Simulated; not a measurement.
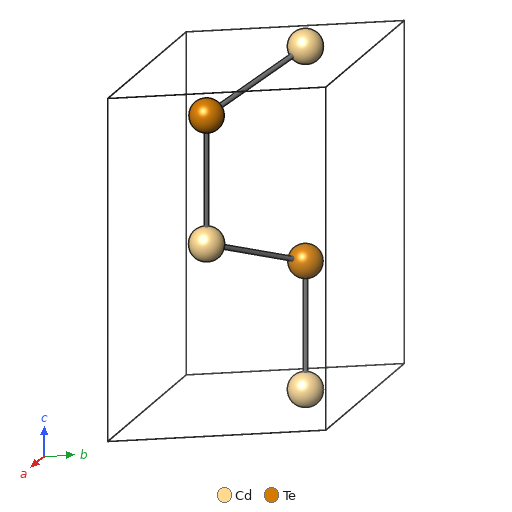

System: a slab cut from CdTe (slab content Cd₈Te₈), space group P6_3mc (No. 186). The picture shows the bulk cell.

The given structure:
```
CELL_PARAMETERS angstrom
4.58439 0.00000 0.00000
-2.29219 3.97019 0.00000
0.00000 0.00000 7.51918
ATOMIC_POSITIONS crystal
Cd 0.33333 0.66667 0.00029
Cd 0.66667 0.33333 0.50029
Te 0.33333 0.66667 0.37471
Te 0.66667 0.33333 0.87471
```

One of the inputs:
```
crystal:
  lattice:
    - [4.5843850301, 0.0, 0.0]
    - [-2.292192515, 8.5029725591, 0.0]
    - [0.0, 0.0, 28.4582360387]
  atoms:
    - { symbol: Te, position: [0.389825583, 0.779651166, 0.2635440928] }
    - { symbol: Cd, position: [0.8770613638, 0.7541227277, 0.3201590391] }
    - { symbol: Cd, position: [0.1452290924, 0.2904581849, 0.3407204223] }
    - { symbol: Te, position: [0.7306642261, 0.4613284521, 0.366351009] }
    - { symbol: Te, position: [0.9988319547, 0.9976639093, 0.3869123922] }
    - { symbol: Cd, position: [0.4860677355, 0.972135471, 0.4435273385] }
    - { symbol: Cd, position: [0.7542354641, 0.5084709282, 0.4640887217] }
    - { symbol: Te, position: [0.3396705977, 0.6793411954, 0.4897193084] }
    - { symbol: Te, position: [0.6078383263, 0.2156766526, 0.5102806916] }
    - { symbol: Cd, position: [0.0950741071, 0.1901482143, 0.5668956379] }
    - { symbol: Cd, position: [0.3632418357, 0.7264836715, 0.5874570211] }
    - { symbol: Te, position: [0.9486769694, 0.8973539387, 0.6130876078] }
    - { symbol: Te, position: [0.216844698, 0.4336893959, 0.633648991] }
    - { symbol: Cd, position: [0.7040804788, 0.4081609576, 0.6902639373] }
    - { symbol: Cd, position: [0.9722482074, 0.9444964148, 0.7108253205] }
    - { symbol: Te, position: [0.557683341, 0.115366682, 0.7364559072] }
basis:
  ecutwfc: 420
kpoints:
  mp_grid: { grid: [6, 3, 1] }
hamiltonian:
  xc: pbesol
scf:
  occupations: { method: gaussian, width: 0.05 }
output:
  forces: true
  eigenvalues: true
  write_density: true
  write_potential: true
  elf: true
  volumetric_format: npy
relax:
  adjacent_minimum: "off"
  f_tol: 0.02
  max_steps: 60
efield:
  axis: 3
  dipole_correction: true
  ramp_width: 0.04
```

Launched with:
```bash
dft run input.yaml --threads 2 --pin off --max-ram 5120MiB --backend cpu --events-out ev --progress --plain --runs-dir out
```

Method: spacing and rumpling of the atomic planes of a slab cut from the relaxed bulk cell along the Miller plane (conventional indices), bottom to top, after all atoms relax, plane waves with PAW datasets, Γ-centred k mesh. Level: PBEsol, no spin polarisation.

```tsv
setting	value
space group in which the indices count	186
Miller index h	1
Miller index k	0
Miller index l	1
top plane	Te
bottom plane	Te
planes	16
surface cell	(1, 1)
slab thickness as cut	13.46 Å
vacuum	15 Å
surface area	38.98 Å²
surface a	4.584 Å
surface b	8.807 Å
surface angle	105.1 °
slab atoms	16
wave cutoff	420 eV
k mesh	6×3×1
occupations	Gaussian
smearing width	0.05 eV
boundary	dipole corrected
```

Describe the result: the spacing change of each pair of planes. The cases: 1–2; 2–3; 3–4; 4–5; 5–6; 6–7; 7–8; 8–9; 9–10; 10–11; 11–12; 12–13; 13–14; 14–15; 15–16.

The least value, −0.863 Å, is that of 3–4, and the largest, 1.343 Å, that of 2–3.

```json
{"pair of planes": "1–2", "spacing change (Å)": "-0.283", "spacing to next (Å)": "1.328", "content of the two planes": "Te and Cd"}
{"pair of planes": "2–3", "spacing change (Å)": "1.343", "spacing to next (Å)": "1.928", "content of the two planes": "Cd and Cd"}
{"pair of planes": "3–4", "spacing change (Å)": "-0.863", "spacing to next (Å)": "-0.134", "content of the two planes": "Cd and Te"}
{"pair of planes": "4–5", "spacing change (Å)": "0.045", "spacing to next (Å)": "0.630", "content of the two planes": "Te and Te"}
{"pair of planes": "5–6", "spacing change (Å)": "-0.038", "spacing to next (Å)": "1.573", "content of the two planes": "Te and Cd"}
{"pair of planes": "6–7", "spacing change (Å)": "-0.023", "spacing to next (Å)": "0.562", "content of the two planes": "Cd and Cd"}
{"pair of planes": "7–8", "spacing change (Å)": "0.126", "spacing to next (Å)": "0.855", "content of the two planes": "Cd and Te"}
{"pair of planes": "8–9", "spacing change (Å)": "-0.055", "spacing to next (Å)": "0.530", "content of the two planes": "Te and Te"}
{"pair of planes": "9–10", "spacing change (Å)": "-0.055", "spacing to next (Å)": "1.557", "content of the two planes": "Te and Cd"}
{"pair of planes": "10–11", "spacing change (Å)": "0.039", "spacing to next (Å)": "0.624", "content of the two planes": "Cd and Cd"}
{"pair of planes": "11–12", "spacing change (Å)": "0.075", "spacing to next (Å)": "0.804", "content of the two planes": "Cd and Te"}
{"pair of planes": "12–13", "spacing change (Å)": "0.018", "spacing to next (Å)": "0.604", "content of the two planes": "Te and Te"}
{"pair of planes": "13–14", "spacing change (Å)": "-0.366", "spacing to next (Å)": "1.246", "content of the two planes": "Te and Cd"}
{"pair of planes": "14–15", "spacing change (Å)": "0.122", "spacing to next (Å)": "0.707", "content of the two planes": "Cd and Cd"}
{"pair of planes": "15–16", "spacing change (Å)": "0.613", "spacing to next (Å)": "1.343", "content of the two planes": "Cd and Te"}
```

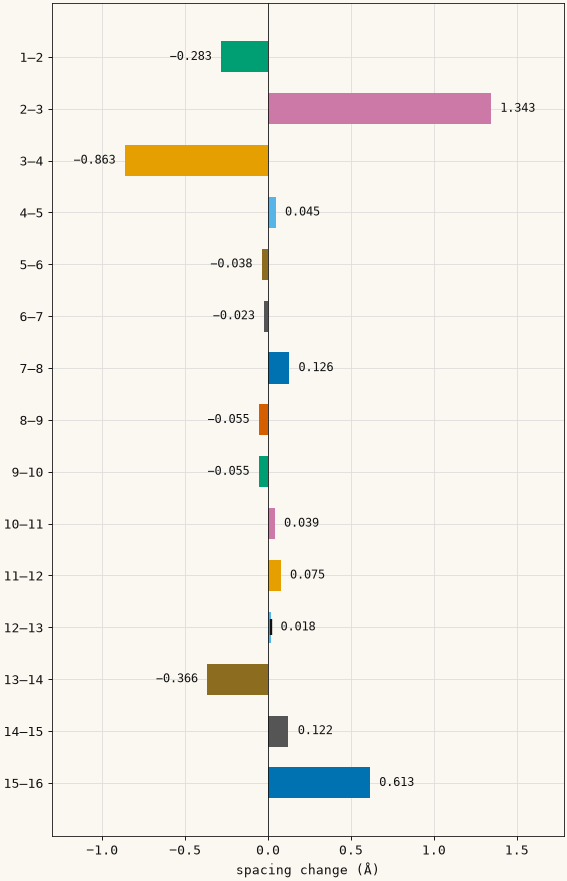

Caveats: a crossing between the sampled k points may be missed; k mesh lowers the symmetry; polar or open-shell cut of an insulator, not reconstructed; the slab's middle relaxes too; xc potential rough in thin density.

Wall time of the runs with 16 atoms in the input, where recorded: PBEsol single point, 2.2 min; PBEsol relaxation, 26 min. They ran on 2 threads of Intel Xeon at 2.7 GHz. The times give a sense of scale, and aren't a controlled comparison. The hosts were shared, so the times are rough. The program was a development build.
